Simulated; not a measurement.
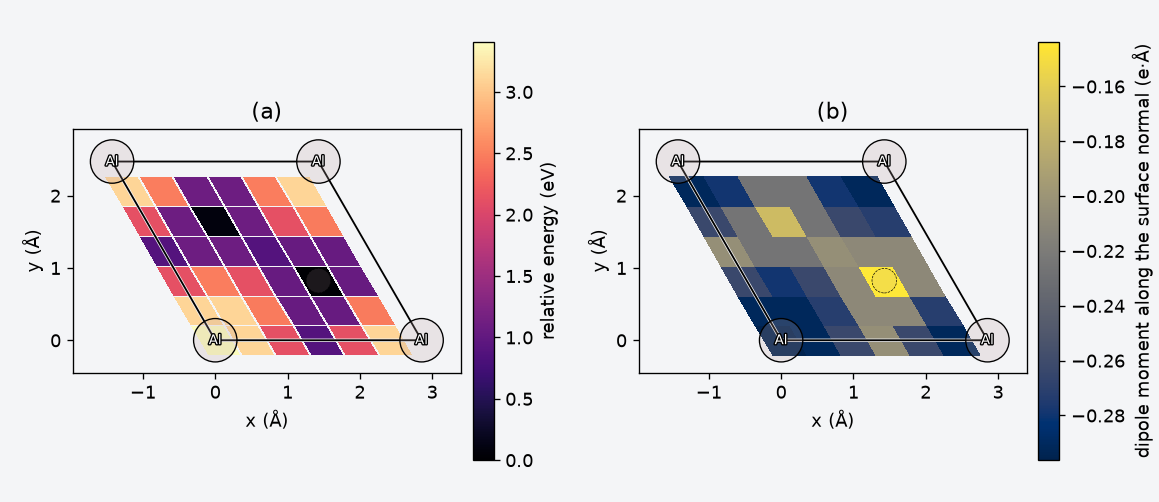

C on an Al(001) slab cut from the P6_3/mmc phase, its upper half relaxed before the scan (36 atoms of substrate and one adsorbate in a 2 × 2 cell). C is moved over the surface cell; relaxed at each place: the height of the adsorbate's atoms; substrate rigid; the origin of the map has the adsorbate above Al33. Places are given modulo a cell vector. The map is drawn in real space over the plane of the surface. Grid: 6 × 6 points; 10 points were computed and 26 follow by symmetry. Places are given in fractions of the 1 × 1 surface cell. All energies are given in eV relative to the lowest grid point. Computed with DFT PBE, scalar-relativistic, plane waves, PAW. Settings: cutoff 420 eV, k-mesh 6×6×1, gaussian smearing 0.1 eV, no spin polarisation.

Panel (a) is the energy; panel (b) is the computed dipole moment along the surface normal, in e·Å.

Drawn: one coloured cell a grid point, labelled circles for the atoms of the top layer and small ones for the second layer, the outline of one cell of the plane.

How does the dipole moment along the surface normal vary over the map, and what is it at the lowest grid point?

Answer. It runs from −0.30 e·Å at the top site over a surface Al atom, (0/6, 0/6) of the cell vectors to −0.14 e·Å at a threefold hollow over a second-layer Al atom, (4/6, 2/6) of the cell vectors. At the lowest grid point, a threefold hollow over a second-layer Al atom, (4/6, 2/6) of the cell vectors, it is −0.14 e·Å.

```tsv
second ↓, first →	0/6	1/6	2/6	3/6	4/6	5/6
5/6	−0.29	−0.28	−0.23	−0.23	−0.28	−0.29
4/6	−0.26	−0.23	−0.17	−0.23	−0.26	−0.27
3/6	−0.20	−0.23	−0.23	−0.20	−0.21	−0.21
2/6	−0.26	−0.28	−0.26	−0.21	−0.14	−0.21
1/6	−0.29	−0.29	−0.27	−0.21	−0.21	−0.27
0/6	−0.30	−0.29	−0.26	−0.20	−0.26	−0.29
```

PAW datasets: the set soft_1.

Time and hardware: the run behind this (37 atoms in its input) took 25 min (wall time) on 4 threads of Arm Neoverse V1. The command was `dft run input.yaml --threads 4 --pin off --max-ram 12288MiB --backend cpu --events-out ev --progress --plain --runs-dir out`. The host was shared, so the time is rough. The program was a development build.
